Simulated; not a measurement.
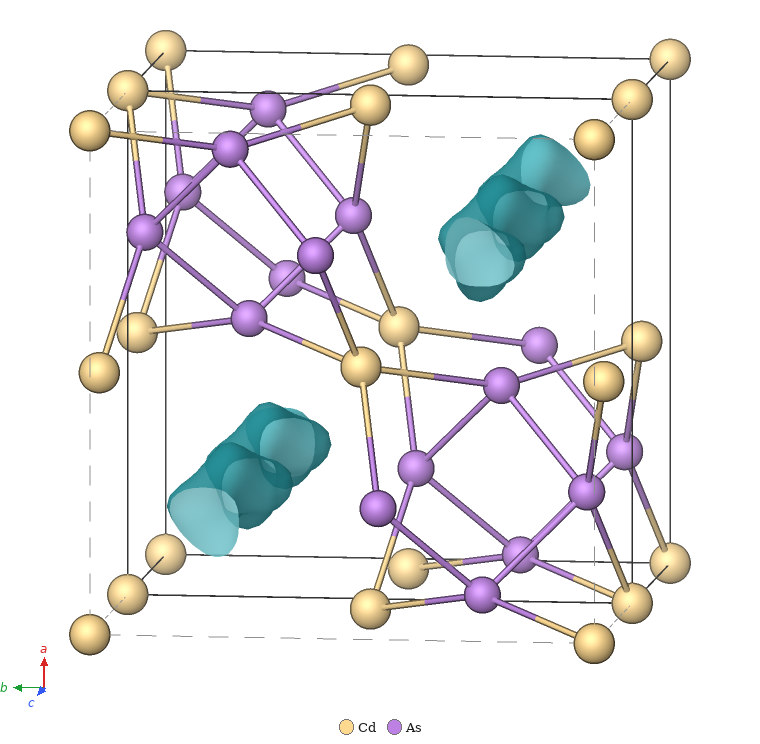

Crystal voids of CdAs2 in space group I4_122: the teal surface encloses the regions where the procrystal electron density, the sum of the densities of spherically averaged neutral Hartree-Fock atoms, is below 0.003 e/bohr³ (1×1×2 cells, view nearly along [001]). No self-consistent density enters. Pale faces close the region where the drawn box cuts it. From Rb on the atoms have core potentials, so only their outer electrons count. The usual level for crystal voids is 0.002 e/bohr³; this crystal has almost no region below it, so a higher level is used, which marks the interstitial space of lowest density.

The cell is taken from coordinates from a relaxation with DFT PBE, scalar-relativistic, plane waves, PAW.

```cif
data_structure
_symmetry_space_group_name_H-M 'I4_122'
_symmetry_Int_Tables_number 98
_cell_length_a 8.1431
_cell_length_b 8.1431
_cell_length_c 4.7571
_cell_angle_alpha 90.000
_cell_angle_beta 90.000
_cell_angle_gamma 90.000
_cell_volume 315.45
loop_
_atom_site_label
_atom_site_type_symbol
_atom_site_symmetry_multiplicity
_atom_site_Wyckoff_symbol
_atom_site_fract_x
_atom_site_fract_y
_atom_site_fract_z
_atom_site_occupancy
Cd1 Cd 4 a 0.50000 0.00000 0.75000 1
As1 As 8 f 0.43796 0.25000 0.12500 1
```

Question: What share of the cell is void by this measure?

Answer: The voids take about 3.2 % of the cell (10 Å³ of 315.4 Å³) and are bounded by about 36 Å² of surface per cell.

Question: What shape does the empty space take in three dimensions?

Answer: Where they connect, they form one-dimensional channels along [001].

Question: How low does the density fall, and where?

Answer: To about 0.0021 e/bohr³ near 0.23, 0.75, 0.12 (fractional), 2.7 Å from the nearest nucleus.

Question: At what density do the voids first join through the crystal?

Answer: At about 0.0021 e/bohr³, as one-dimensional channels along [001].

Cost: the PBE cell relaxation behind this (6 atoms in its input) took 9.6 min on one thread of Intel Xeon at 2.5 GHz (Skylake/Cascade Lake), with a peak memory of 0.92 GiB. Launch command: `dft run input.yaml --threads 1 --pin off --max-ram 2560MiB --backend cpu --events-out ev --progress --plain --runs-dir out`. The host was shared, so the time is rough. The program was a development build.
